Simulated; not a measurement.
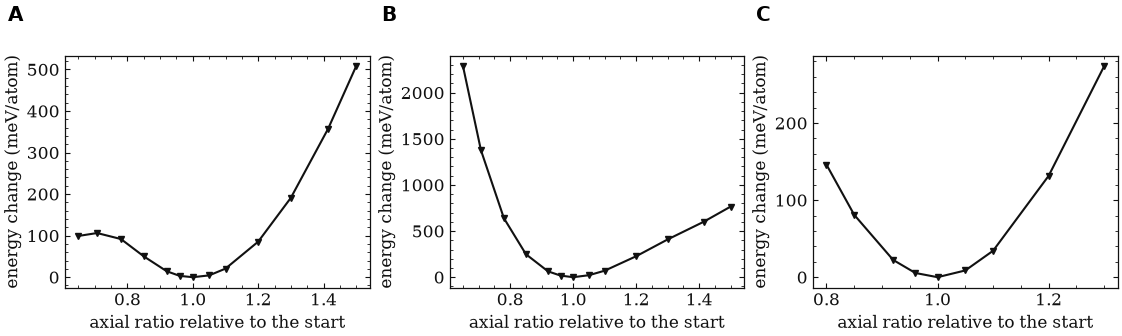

Each panel shows the energy change against relative axial ratio for one of these solids: Al, Fm-3m (No. 225), 15.6 Å³/atom, path tetragonal; P, Pm-3m (No. 221), 13.7 Å³/atom, path tetragonal; ZrS₂, P-3m1 (No. 164), 22.3 Å³/atom, path axial.

Computed with an electronic-structure code: deformation of a crystal at fixed volume, lengths along the axis scaled against those across it, fractional coordinates fixed, by plane-wave density functional theory with PAW datasets, free energies less that of the undisturbed cell, pressure positive in compression; scalar-relativistic. Level: PBEsol with D3(BJ), no spin polarisation.

Which panel belongs to which solid?

Answer. A is Al (energy change from 0 meV/atom to 508 meV/atom); B is P (energy change from 0 meV/atom to 2288 meV/atom); C is ZrS₂ (energy change from 0 meV/atom to 274 meV/atom).

For ZrS₂, limits of the calculation: gap closes along the scan on a mesh chosen for the insulator; reference crystal is not relaxed; the atomic fractions, and in a volume scan the shape, are frozen while scaling, which makes layered, chain and framework solids too stiff.

Timing: 35 of the runs behind this (PBEsol+D3(BJ) single point) took 1.6 to 9.6 s of wall time each (median 4.7 s), on one thread of various Arm Neoverse and Intel Xeon processors. The hosts were shared, so the times are rough. The program was a development build.
